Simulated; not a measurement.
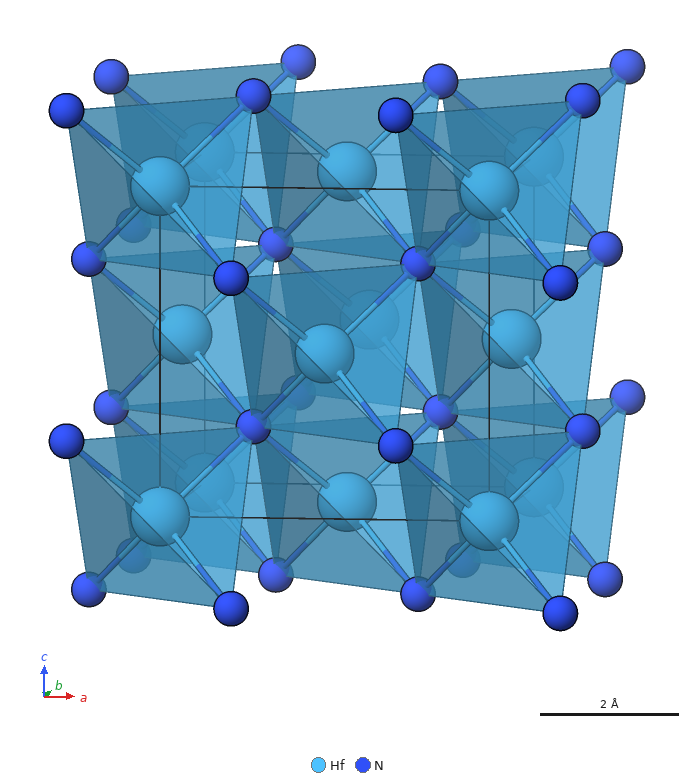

Figure 1. The structure as given in the input (polyhedral view of the cell 4 times as large as that of the calculation, set on its symmetry axes, seen at an oblique angle; polyhedra are completed across the faces of the cell). An atom can appear more than once, as a periodic image.

## Geometry relaxation of HfN

- system: HfN (2 atoms in the cell)
- method: DFT LDA, scalar-relativistic, plane waves, PAW, no spin polarisation

The structure derives from a Materials Project entry.

Output:
```
Engine: dft, aarch64-unknown-linux-gnu
Pseudopotentials: kind: paw
Pseudopotential: Hf, paw, valence charge 26, recommended cutoff 420 eV (normal), Hf.paw
Pseudopotential: N, paw, valence charge 5, recommended cutoff 420 eV (normal), N.paw
Functional definition: SPW92
  exchange = slater_x
  correlation = pw_c
Crystal: 2 atoms, lattice volume = 28.203 Å³
Basis set: ecut = 420 eV, 537 PW (Γ)
Bands: 20, of which v1, the nominal top of the filled ones, is band 16 counted from 1 (15 counted from 0)
Symmetry: 24 space group operations
Space group: F-43m (ITA 216), of the structure as read, at distance tolerance 3.0e-5 Å
k-points: 145 of 4096 (time reversal used)
Non-local potential: Hf, projectors of the file, l = 0: 3, l = 1: 2, l = 2: 2, l = 3: 3
Non-local potential: N, projectors of the file, l = 0: 2, l = 1: 2, l = 2: 1
PAW form: soft (Blöchl's): semilocal exchange-correlation on the pseudo side does not see the compensation charge
PAW frozen core: Hf, regenerated for the run's functional, and the local potential with it (the file was generated under x = pbe(κ = 0.804, μ = 0.2195149727645171), c = pbe(β = 0.06672455060314922))
PAW frozen core: N, regenerated for the run's functional, and the local potential with it (the file was generated under x = pbe(κ = 0.804, μ = 0.2195149727645171), c = pbe(β = 0.06672455060314922))
PAW one-centre angular grid: Hf, 590 points (default); XC on 64 Gauss nodes
PAW one-centre angular grid: N, 110 points (default); XC on 64 Gauss nodes
Initial density: superposition of atomic densities (neutral atoms: chi_scale 0, normalization atom), corrected by the library's trained network
Initial wavefunctions: pseudopotential atomic-orbital guess
Functional: x = slater, c = lda
SCF iter   1: F=—  HF=-15853.906559 eV  |F-HF|=—  |Δ(HF+E_count)|=         —  Δρ=1.50e-2  dr2=6.94e-2  ethr=1.77e-3  ⟨swp⟩=4.6  Hψ=11448  notcnv=0
preconditioner: auto → Kerker (q_TF=auto, 2.772 Å⁻¹)  [metal: Δε(μ)=0.039 eV  Ē_g=18.466 eV  σ=0.100 eV  W_gap=0.22  n_scr=14 (ndim 8)  ℏωp=37.7 eV  f_vac=0.002  D(μ)=0.49/eV (n_scr^D=0)]
SCF iter   2: F=—  HF=-15853.890855 eV  |F-HF|=—  |Δ(HF+E_count)|=   1.57e-2  Δρ=4.21e-3  dr2=3.80e-3  ethr=2.24e-4  ⟨swp⟩=2.0  Hψ=4411  notcnv=0  defer=52
SCF iter   3: F=—  HF=-15853.890290 eV  |F-HF|=—  |Δ(HF+E_count)|=   5.65e-4  Δρ=2.16e-3  dr2=1.02e-3  ethr=1.22e-5  ⟨swp⟩=2.0  Hψ=4227  notcnv=0  defer=52
SCF iter   4: F=—  HF=-15853.890123 eV  |F-HF|=—  |Δ(HF+E_count)|=   1.67e-4  Δρ=1.12e-3  dr2=3.04e-4  ethr=3.31e-6  ⟨swp⟩=2.3  Hψ=4800  notcnv=0  defer=52
SCF iter   5: F=—  HF=-15853.890076 eV  |F-HF|=—  |Δ(HF+E_count)|=   4.62e-5  Δρ=3.61e-4  dr2=3.69e-5  ethr=9.79e-7  ⟨swp⟩=2.5  Hψ=4788  notcnv=0  defer=52
SCF iter   6: F=—  HF=-15853.890073 eV  |F-HF|=—  |Δ(HF+E_count)|=   3.18e-6  Δρ=1.01e-4  dr2=2.05e-6  ethr=1.19e-7  ⟨swp⟩=2.0  Hψ=4100  notcnv=0  defer=52
SCF iter   7: F=—  HF=-15853.890071 eV  |F-HF|=—  |Δ(HF+E_count)|=   1.95e-6  Δρ=2.59e-5  dr2=1.68e-7  ethr=6.62e-9  ⟨swp⟩=2.4  Hψ=5351  notcnv=0  defer=52
SCF iter   8: F=-15853.890071 eV  HF=-15853.890071 eV  |F-HF|=4.76e-9  |Δ(HF+E_count)|=   1.49e-7  Δρ=6.27e-6  dr2=9.02e-9  ethr=3.23e-10  ⟨swp⟩=10.3  Hψ=19712  notcnv=0
SCF 1 converged in 8 iterations: F = -15853.890071 eV  dr2 = 9.02e-9
  Residual-converged pass: ⟨swp⟩=1.0  Hψ=3482  notcnv=0  max |occ|·‖R‖ = 7.1e-9 eV (tolerance 1.0e-8 eV)  dr2=9.02e-9  dr2_onsite=2.45e-9  max |Δocc| = 6.2e-11
  greatest PAW one-centre occupation: 0.998 electrons in one spin orbital (limit 2), on the Hf atom at site 0 (counted from 0), in its partial waves of l = 3
relax step   1: F+E_penalty+E_count = -15853.89007119 eV  Δ(F+E_penalty+E_count) = +0.000e0 eV  max|allowed force component| = 4.441e-16 eV/Å  Δτ_max = 0.0000 Å  P = -0.369 GPa  Ω = 28.203 Å³  (8 SCF iters, dr2 threshold 1.00e-7 eV, accepted)
Crystal: 2 atoms, lattice volume = 28.143 Å³
Initial density: handed on by an earlier stage of this run
Initial wavefunctions: those handed on with the density
iter 1 solved again at ethr=1.22e-7 eV; its pass at ethr=3.10e-3 eV (dr2=3.78e-5 eV) is discarded
SCF iter   1: F=—  HF=-15853.890318 eV  |F-HF|=—  |Δ(HF+E_count)|=         —  Δρ=3.45e-4  dr2=3.56e-5  ethr=1.22e-7  ⟨swp⟩=2.0  Hψ=13967  notcnv=0
preconditioner: auto → Kerker (q_TF=auto, 2.773 Å⁻¹)  [metal: Δε(μ)=0.063 eV  Ē_g=18.440 eV  σ=0.100 eV  W_gap=0.34  n_scr=14 (ndim 8)  ℏωp=37.7 eV  f_vac=0.008  D(μ)=0.49/eV (n_scr^D=0)]
SCF iter   2: F=—  HF=-15853.890310 eV  |F-HF|=—  |Δ(HF+E_count)|=   8.07e-6  Δρ=9.40e-5  dr2=3.39e-6  ethr=1.15e-7  ⟨swp⟩=2.0  Hψ=4129  notcnv=0
SCF iter   3: F=—  HF=-15853.890309 eV  |F-HF|=—  |Δ(HF+E_count)|=   5.83e-7  Δρ=5.39e-5  dr2=1.19e-6  ethr=1.09e-8  ⟨swp⟩=2.4  Hψ=4980  notcnv=0
SCF iter   4: F=—  HF=-15853.890309 eV  |F-HF|=—  |Δ(HF+E_count)|=   2.21e-7  Δρ=2.04e-5  dr2=1.19e-7  ethr=6.45e-10  ⟨swp⟩=6.3  Hψ=19662  notcnv=0
SCF iter   5: F=-15853.890309 eV  HF=-15853.890309 eV  |F-HF|=1.45e-8  |Δ(HF+E_count)|=   1.99e-7  Δρ=9.50e-6  dr2=2.23e-8  ethr=3.84e-10  ⟨swp⟩=8.7  Hψ=18935  notcnv=0
SCF 2 converged in 5 iterations: F = -15853.890309 eV  dr2 = 2.23e-8
  Residual-converged pass: ⟨swp⟩=1.0  Hψ=3482  notcnv=0  max |occ|·‖R‖ = 7.1e-9 eV (tolerance 1.0e-8 eV)  dr2=2.23e-8  dr2_onsite=2.32e-8  max |Δocc| = 5.0e-11
relax step   2: F+E_penalty+E_count = -15853.89030904 eV  Δ(F+E_penalty+E_count) = -2.379e-4 eV  max|allowed force component| = 1.665e-16 eV/Å  Δτ_max = 0.0000 Å  P = +0.101 GPa  Ω = 28.143 Å³  energy of the carried Pulay correction = +1.874e-4 eV  (5 SCF iters, dr2 threshold 2.00e-7 eV, accepted)
Crystal: 2 atoms, lattice volume = 28.156 Å³
iter 1 solved again at ethr=5.22e-9 eV; its pass at ethr=3.10e-3 eV (dr2=1.62e-6 eV) is discarded
SCF iter   1: F=—  HF=-15853.890273 eV  |F-HF|=—  |Δ(HF+E_count)|=         —  Δρ=7.28e-5  dr2=1.52e-6  ethr=5.22e-9  ⟨swp⟩=2.0  Hψ=13982  notcnv=0
preconditioner: auto → Kerker (q_TF=auto, 2.772 Å⁻¹)  [metal: Δε(μ)=0.063 eV  Ē_g=18.439 eV  σ=0.100 eV  W_gap=0.34  n_scr=14 (ndim 8)  ℏωp=37.7 eV  f_vac=0.008  D(μ)=0.49/eV (n_scr^D=0)]
SCF iter   2: F=—  HF=-15853.890273 eV  |F-HF|=—  |Δ(HF+E_count)|=   3.16e-7  Δρ=1.97e-5  dr2=1.16e-7  ethr=4.89e-9  ⟨swp⟩=2.0  Hψ=4156  notcnv=0
SCF iter   3: F=—  HF=-15853.890273 eV  |F-HF|=—  |Δ(HF+E_count)|=  5.09e-10  Δρ=1.08e-5  dr2=3.96e-8  ethr=8.26e-11  ⟨swp⟩=7.2  Hψ=16834  notcnv=0
SCF iter   4: F=—  HF=-15853.890273 eV  |F-HF|=—  |Δ(HF+E_count)|=   5.65e-9  Δρ=4.34e-6  dr2=4.95e-9  ethr=8.26e-11  ⟨swp⟩=7.9  Hψ=17484  notcnv=0
SCF iter   5: F=-15853.890273 eV  HF=-15853.890273 eV  |F-HF|=1.91e-10  |Δ(HF+E_count)|=   7.88e-9  Δρ=1.79e-6  dr2=1.15e-9  ethr=1.60e-11  ⟨swp⟩=7.8  Hψ=16751  notcnv=0
SCF 3 converged in 5 iterations: F = -15853.890273 eV  dr2 = 1.15e-9
  Residual-converged pass: ⟨swp⟩=1.5  Hψ=4025  notcnv=0  max |occ|·‖R‖ = 7.0e-9 eV (tolerance 1.0e-8 eV)  dr2=1.15e-9  dr2_onsite=9.01e-10  max |Δocc| = 6.7e-12
relax step   3: F+E_penalty+E_count = -15853.89027282 eV  Δ(F+E_penalty+E_count) = +3.622e-5 eV  max|allowed force component| = 3.516e-16 eV/Å  Δτ_max = 0.0000 Å  P = +0.000 GPa  Ω = 28.156 Å³  energy of the carried Pulay correction = +1.471e-4 eV  (5 SCF iters, dr2 threshold 2.56e-8 eV, accepted)
Initial wavefunctions: pseudopotential atomic-orbital guess (no wavefunctions were taken with the density)
iter 1 solved again at ethr=2.16e-8 eV; its pass at ethr=3.10e-3 eV (dr2=6.68e-6 eV) is discarded
SCF iter   1: F=—  HF=-15853.890142 eV  |F-HF|=—  |Δ(HF+E_count)|=         —  Δρ=9.81e-6  dr2=6.50e-9  ethr=2.16e-8  ⟨swp⟩=3.2  Hψ=20011  notcnv=0
SCF iter   2: F=—  HF=-15853.890142 eV  |F-HF|=—  |Δ(HF+E_count)|=   8.14e-7  Δρ=4.92e-6  dr2=1.78e-9  ethr=2.10e-11  ⟨swp⟩=2.1  Hψ=5061  notcnv=0
SCF iter   3: F=—  HF=-15853.890142 eV  |F-HF|=—  |Δ(HF+E_count)|=  2.98e-10  Δρ=2.53e-6  dr2=4.77e-10  ethr=5.73e-12  ⟨swp⟩=2.0  Hψ=5077  notcnv=0
SCF iter   4: F=—  HF=-15853.890142 eV  |F-HF|=—  |Δ(HF+E_count)|=  2.16e-10  Δρ=4.35e-7  dr2=6.26e-11  ethr=1.54e-12  ⟨swp⟩=2.0  Hψ=5145  notcnv=0
SCF iter   5: F=-15853.890142 eV  HF=-15853.890142 eV  |F-HF|=1.82e-12  |Δ(HF+E_count)|=  2.36e-11  Δρ=3.01e-7  dr2=1.93e-11  ethr=1.00e-12  ⟨swp⟩=5.8  Hψ=13358  notcnv=0
SCF 4 converged in 5 iterations: F = -15853.890142 eV  dr2 = 1.93e-11
relax step   4: F+E_penalty+E_count = -15853.89014151 eV  Δ(F+E_penalty+E_count) = +1.313e-4 eV  max|allowed force component| = 3.793e-16 eV/Å  Δτ_max = 0.0000 Å  P = -0.008 GPa  Ω = 28.156 Å³  stress off target by 7.52e-3 GPa  SCF on the basis re-selected at this cell (its energy is not comparable with the rows above)  (5 SCF iters)
```

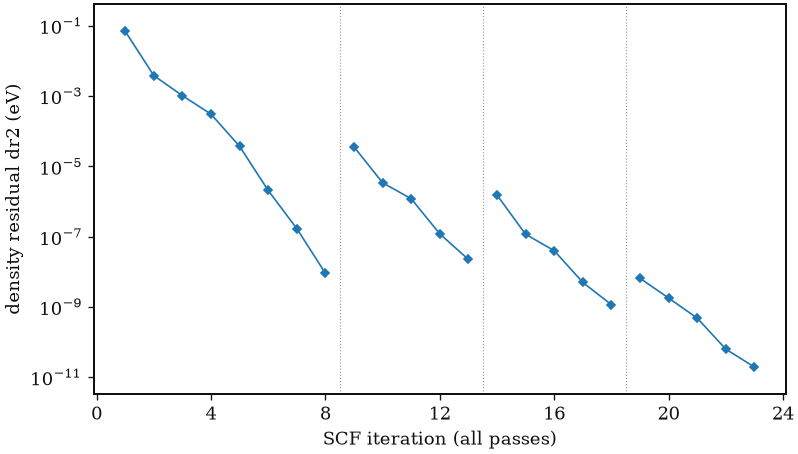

Figure 2. Convergence of the self-consistent field: density residual dr2 against the SCF iteration. The dotted lines part the SCF passes of the relaxation: geometry steps, rejected trials and re-solves on a re-selected basis. The passes take 8, 5, 5 and 5 iterations.

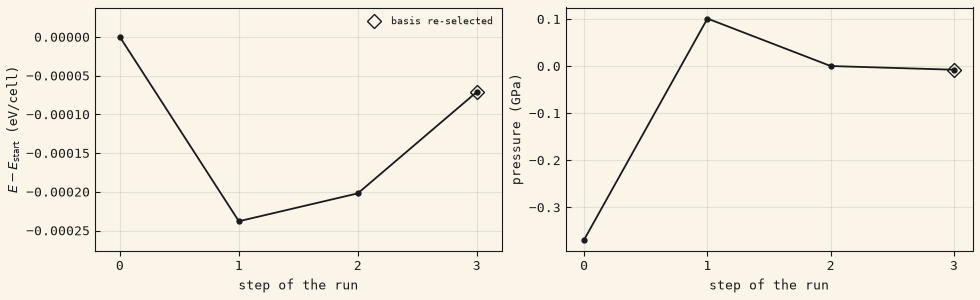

Figure 3. Progress of the relaxation, step by step (the first geometry is step 0 here and step 1 in the log). The atoms keep their places relative to the cell (all moves are under 0.005 Å). Over 2 geometry steps the energy falls by 0.2 meV per cell of the calculation. All forces vanish by symmetry, so only the cell relaxes. The pressure goes from −0.37 to −0.01 GPa. A last SCF at the same geometry on a re-selected plane-wave basis shifts the energy by +0.1 meV per cell of the calculation.

```
basis re-selected at this cell: Δ(F+E_penalty+E_count) = +1.313e-4 eV, ΔP = -0.008 GPa vs the last step (what re-selecting the basis moved, of the pressure what is left beyond the Pulay correction that the steps carried, after the strain that the cell walked since its last selection, with what the two solves' SCF thresholds leave and, on support functions, any second-order correction that the steps lacked; it is no measure of the basis error at this ecutwfc). This SCF's stress stands 7.52e-3 GPa from its target on what of the cell is left free (relax.cell.stress_tol is 5.00e-2 GPa) and its largest allowed force component is 3.79e-16 eV/Å (relax.f_tol is 5.00e-3 eV/Å): within both
SCF converged after 5 iterations
Free energy (F): -15853.890142 eV
Harris-Foulkes:  -15853.890142 eV  (|F-HF|=1.82e-12)
Internal energy: -15853.887693 eV  (E = F + TS)
E sigma→0 (E₀):  -15853.888917 eV
Entropy (-TS):   -0.002448 eV (-1.224 meV/atom)
Fermi energy:    18.463174 eV
--- Per-component energies (eV) ---
  E_band       = 26.934924
  E_kinetic    = 556.620670
  E_local      = -5532.577762  (includes V_loc(G=0)·N_el)
  E_nonlocal   = -1184.529090
  E_hartree    = 2569.077397
  E_xc         = -357.683926
  E_vxc        = -343.466759  (∫ρ·V_xc dr)
  E_paw        = -6804.789309  (= ΣΔE_a)
  E_vpaw       = 1392.733057  (= ΣTr[D̂ρ^β])
  E_aug_tail   = 0.000088  (compensation charges beyond the density's cutoff)
  E_ewald      = -5102.543048
  E_core_change = 2.537287  (= ΣΔE_core)
  E_smearing   = -0.002448  (= −TS)
  E_closure    = 0.000000  (closes the sum)
  Σ components = -15853.890142   (vs F -15853.890142, Δ=0.00e0)
--- Forces (eV/Å), atoms counted from 1 ---
  atom   1  Hf     0.00000000     0.00000000     0.00000000
  atom   2  N     -0.00000000    -0.00000000    -0.00000000
  max |Σ_I F_I| component: 5.55e-17 eV/Å
--- Stress (GPa, compression-positive) ---
       -0.007519      -0.000000      -0.000000
       -0.000000      -0.007519       0.000000
       -0.000000       0.000000      -0.007519
  P = ⅓ Tr σ = -0.0075 GPa (-0.075 kbar)
--- Band table (eV; the first three rows and the last of 145) ---
  k-point 0: bands = ["-43.8614", "-12.4451", "-12.4451", "-12.4451", "2.1335", "6.1484", "6.1484", "6.1484", "6.2309", "6.2309", "6.2309", "6.3034", "12.7865", "12.7865", "12.7865", "18.0161", "20.6883", "20.6883", "25.3282", "25.3282"]
  k-point 1: bands = ["-43.8604", "-12.4686", "-12.4481", "-12.4481", "2.1865", "6.1486", "6.1495", "6.1495", "6.2289", "6.2289", "6.2309", "6.3060", "12.6972", "12.8186", "12.8186", "18.2320", "20.6142", "20.6142", "25.2162", "25.4391"]
  k-point 2: bands = ["-43.8574", "-12.5346", "-12.4565", "-12.4565", "2.3353", "6.1495", "6.1527", "6.1527", "6.2236", "6.2236", "6.2311", "6.3127", "12.4939", "12.9074", "12.9074", "18.7963", "20.4478", "20.4478", "24.9367", "25.6816"]
  k-point 144: bands = ["-43.8253", "-12.9082", "-12.7547", "-12.6454", "3.8344", "6.1491", "6.1736", "6.1918", "6.1922", "6.1944", "6.2082", "6.2904", "12.6057", "13.2609", "14.8644", "17.1440", "19.8585", "22.1671", "23.7898", "25.3721"]
--- Relaxed structure (3 steps of the walk, 3 accepted, 1 SCFs on fresh bases) ---
  F+E_penalty+E_count = -15853.89014151 eV   max|allowed force component| = 3.793e-16 eV/Å   (the final SCF, on the basis selected at the relaxed cell)
  cell:  # Å, volume = 28.1561 Å³
    - [1.2228892878949414e-33, 2.4146129775421117, 2.4146129775421117]
    - [2.4146129775421117, 2.8024546180925743e-33, 2.4146129775421117]
    - [2.4146129775421117, 2.4146129775421117, 4.483927388948119e-33]
  atoms:
    - { symbol: Hf, position: [7.041645555845098e-34, -1.0230315241510803e-33, -8.370257924872473e-34] }
    - { symbol: N, position: [0.7499999999999999, 0.7499999999999999, 0.7499999999999999] }
```

Trajectory as extended XYZ (Å, eV, eV/Å), 4 frames, from step=1 to step=4:
```
2
Lattice="0.0000 2.4160 2.4160 2.4160 0.0000 2.4160 2.4160 2.4160 0.0000" Properties=species:S:1:pos:R:3:forces:R:3 step=1 energy=-15853.89007 pressure_GPa=-0.37
Hf    0.0000    0.0000    0.0000    0.0000   0.0000   0.0000
N     3.6239    3.6239    3.6239    0.0000   0.0000   0.0000
2
Lattice="0.0000 2.4142 2.4142 2.4142 0.0000 2.4142 2.4142 2.4142 0.0000" Properties=species:S:1:pos:R:3:forces:R:3 step=2 energy=-15853.89031 pressure_GPa=0.10
Hf    0.0000    0.0000    0.0000    0.0000   0.0000   0.0000
N     3.6214    3.6214    3.6214    0.0000   0.0000   0.0000
2
Lattice="0.0000 2.4146 2.4146 2.4146 0.0000 2.4146 2.4146 2.4146 0.0000" Properties=species:S:1:pos:R:3:forces:R:3 step=3 energy=-15853.89027 pressure_GPa=0.00
Hf    0.0000    0.0000    0.0000    0.0000   0.0000   0.0000
N     3.6219    3.6219    3.6219    0.0000   0.0000   0.0000
2
Lattice="0.0000 2.4146 2.4146 2.4146 0.0000 2.4146 2.4146 2.4146 0.0000" Properties=species:S:1:pos:R:3:forces:R:3 step=4 energy=-15853.89014 pressure_GPa=-0.01
Hf    0.0000    0.0000    0.0000    0.0000   0.0000   0.0000
N     3.6219    3.6219    3.6219    0.0000   0.0000   0.0000
```

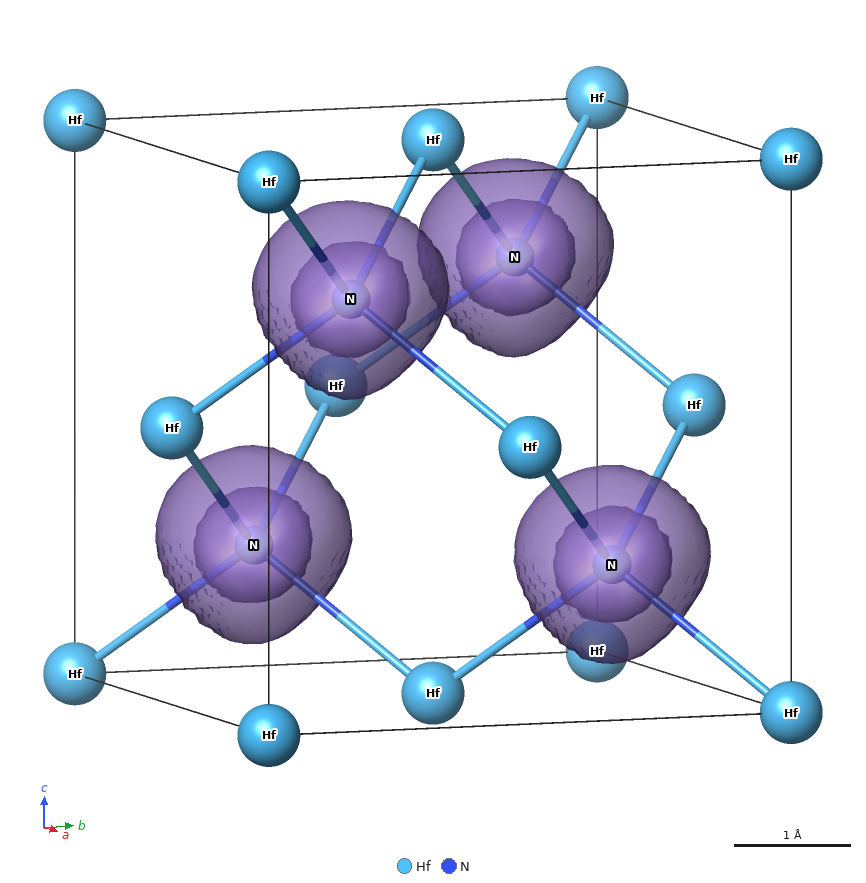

Figure 4. Isosurface of the electron localisation function at 0.75 (purple), seen slightly off an axis. Only the valence region is drawn (cores and ρ < 0.01 e/Å³ removed). Sticks mark near contacts. The outline is the cell set on symmetry axes. Values along some short contacts: Hf–N (2.09 Å): the ELF peaks at about 0.80 in the valence shell of N, 0.6 Å from its nucleus, and drops to about 0.25 between the two atoms; a polar contact without a shared pair, in a metal. The plotted fields are those of the smooth pseudo-waves, so they aren't physical inside the PAW spheres.

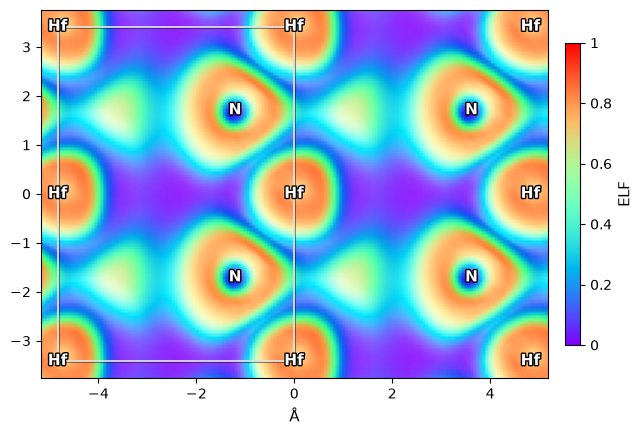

Figure 5. Electron localisation function on the (011) plane of the conventional cell. Atoms in the plane: Hf and N. Hf–N (2.09 Å): the ELF peaks at about 0.80 in the valence shell of N, 0.6 Å from its nucleus, and drops to about 0.25 between the two atoms; a polar contact without a shared pair, in a metal. 5. The strong features right at Hf lie inside the PAW spheres (semicore, d or f shells) and say nothing about bonding.

This output came from the following input.

Input:
```yaml
crystal:
  lattice:
    - [0.0, 2.4159666999, 2.4159666999]
    - [2.4159666999, 0.0, 2.4159666999]
    - [2.4159666999, 2.4159666999, 0.0]
  atoms:
    - { symbol: Hf, position: [0.0, 0.0, 0.0] }
    - { symbol: "N", position: [0.75, 0.75, 0.75] }
basis:
  ecutwfc: 420
kpoints:
  mp_grid: { grid: [16, 16, 16] }
hamiltonian:
  xc: lda
scf:
  occupations: { method: gaussian, width: 0.1 }
output:
  forces: true
  stress: true
  eigenvalues: true
  write_density: true
  write_potential: true
  elf: true
  volumetric_format: npy
relax:
  adjacent_minimum: "off"
  f_tol: 0.005
  max_steps: 80
  cell: { stress_tol: 0.05 }
```

Run as:
```bash
dft run input.yaml --threads 2 --pin off --max-ram 5120MiB --backend cpu --events-out ev --progress --plain --runs-dir out
```

Key numbers:

- outcome: converged
- space group (tolerance 0.01 Å): F-43m (216)
- electrons treated: 31
- free energy: −15853.8901 eV
- Fermi energy: 18.463 eV
- gap on the k-point mesh: none (metallic)
- pressure: −0.01 GPa
- final volume: 28.16 Å³
- largest force (length of the vector) at the end: under 0.001 eV/Å
- final cell: a = 3.415 Å, b = 3.415 Å, c = 3.415 Å, α = 60.00°, β = 60.00°, γ = 60.00°
- hardware: 2 threads of Arm Neoverse V2, 24 GiB of memory available, shared host
- wall time: 18 s (CPU time 35 s)
- peak memory: 0.39 GiB

Notes:

Spin–orbit coupling is left out, which matters for Hf. The cell holds an odd number of electrons but the run has no spin polarisation.
